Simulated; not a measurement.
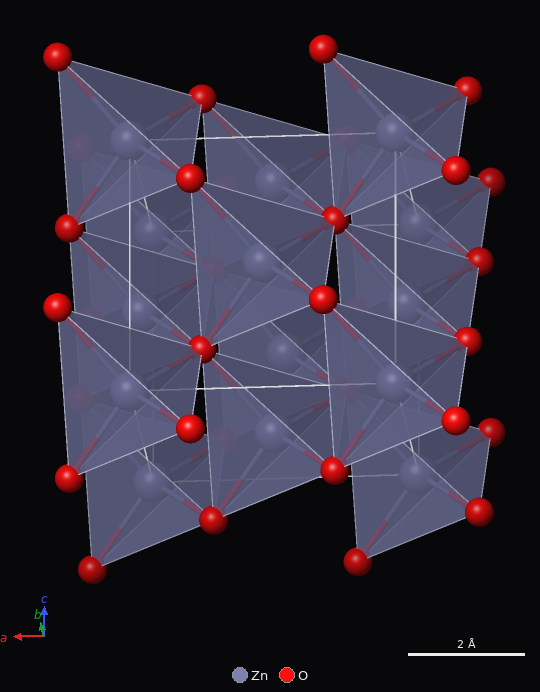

This is a symmetric starting cell of ZnO. A polyhedral model of the conventional cell (4 times the calculation's cell), seen from a free direction. Lengths and directions refer to the drawn axes.

Method: DFT PBE, scalar-relativistic, plane waves, PAW. Set-up: plane-wave cutoff 420 eV; k-point mesh 10 × 10 × 10; occupations gaussian; smearing width 0.02 eV; no spin polarisation.

Change: The cell is strained by −3.0 % along c and +3.0 % across it (volume +2.9 %), the atoms keeping their fractional coordinates. No relaxation follows. The starting cell wasn't computed here and needn't be at equilibrium, so the pressure needn't be due to the change alone.

Q: Predict the response.

A: Among the bonded contacts that change: O–Zn 2.004 → 2.025 Å. The space group (tolerance 0.01 Å) goes from F-43m (No. 216) to I-4m2 (No. 119). The pressure is −4.4 GPa (not all of it need come from the change, since the unchanged cell can be under pressure at this level too). The principal stresses (compression positive) are −2.8 GPa along c and −5.2 GPa across it. All forces vanish by symmetry.

The changed structure in the same view:

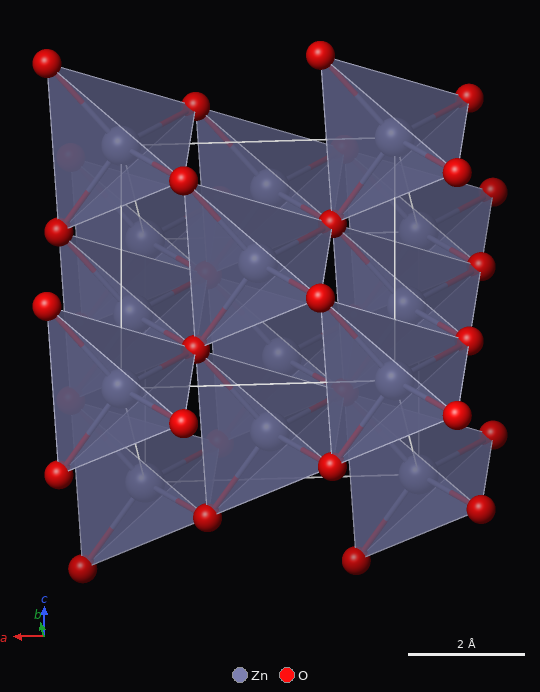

Run time: the PBE single point behind this (2 atoms in its input) needed 6.5 s on one thread (processor not recorded). Launch command: `dft run input.yaml --threads 1 --pin off --max-ram 1331MiB --backend cpu --events-out ev --progress --plain --runs-dir out`. The program was a development build.
